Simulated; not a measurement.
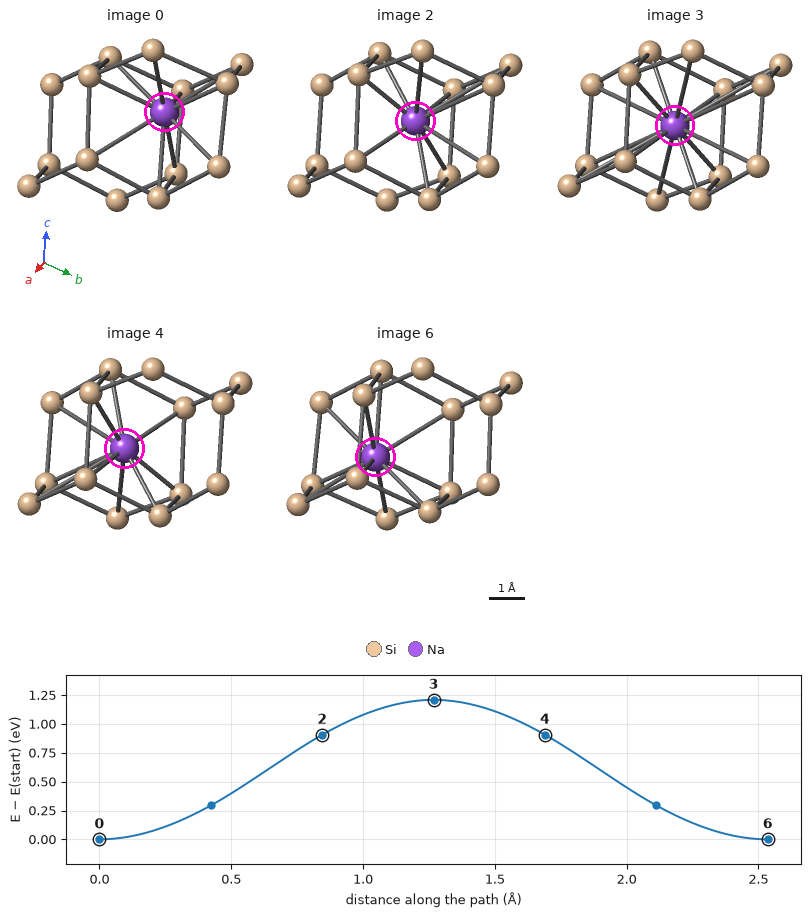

A search for the minimum-energy path of a defect cell of composition NaSi₃₂ (cell charge +1) (33 atoms in the cell) by the nudged elastic band. Images are numbered from 0 (start) to 6 (end). A ball-and-stick model of the atoms within 4.2 Å of the middle of the path, seen slightly off an axis. The moving atom is ringed, with any periodic copies. Bonds to atoms that aren't drawn are left out.

Theory: DFT PBEsol, scalar-relativistic, plane waves, PAW. Set-up: plane-wave cutoff 420 eV; k-point mesh 2 × 2 × 2; Gaussian smearing 0.02 eV; 5 movable images; climbing image.

What happens along the path, and what is the barrier?

The Na atom travels furthest, 2.35 Å from end to end, along [−1 −1 −1], on a straight line. At the highest image its nearest neighbour (Si) is 2.44 Å away, against 2.50 Å at the start, and the surrounding atoms stand up to 0.11 Å off the mean of their end positions. The two ends have the same energy, and the highest point, image 3, lies 1.21 eV above the start. The band converged in 4 iterations, with a climbing image at the top.

Limits of the set-up: the cell is charged, on a uniform background, and energies carry no finite-size correction.

The run took 100 s on 8 threads of Intel(R) Xeon(R) Platinum 8259CL CPU @ 2.50GHz (Skylake/Cascade Lake) (shared host), peak memory 3.1 GiB.
